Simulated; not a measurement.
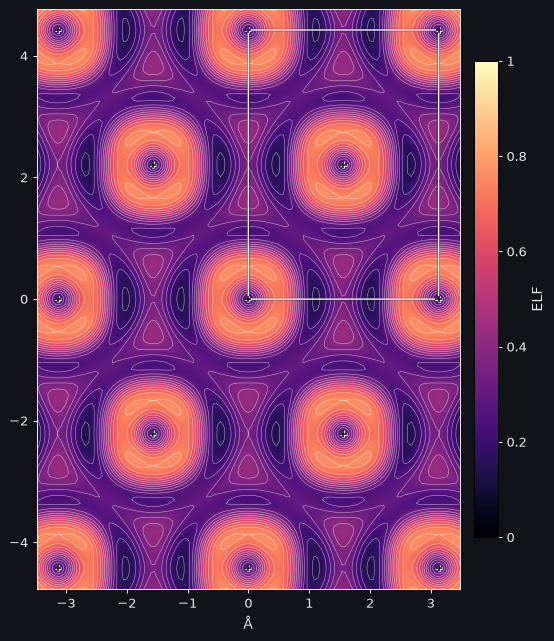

The electron localisation function on a plane through atoms (crosses mark nuclei in the plane).

All numbers below come from DFT PBEsol, scalar-relativistic, plane waves, PAW.

Candidates:
A. WS$_{2}$, a = 3.15 Å, b = 3.15 Å, c = 16.95 Å, α = 90.00°, β = 90.00°, γ = 120.00°. Space group P-6m2; a cell that goes back to a database of computed crystals (as listed there, or changed since), not necessarily the ambient phase.
B. Mo, a = 3.13 Å, b = 3.13 Å, c = 3.13 Å, α = 90.00°, β = 89.99°, γ = 90.00°. Space group Im-3m; computed without spin polarisation.

### Which candidate gave the map?

Candidate B: Mo on the (110) plane of the conventional cell, which holds Mo. Mo–Mo (2.71 Å): the ELF is about 0.30 at the midpoint; no shared electron pair shows on this line.

Wall times: PBEsol single point (3 atoms), 2.2 s on 2 threads; PBEsol cell relaxation, 97 s on one thread. They ran on Intel Xeon 6975P-C (Granite Rapids). This isn't a like-for-like benchmark. The hosts were shared, and the program was a development build.
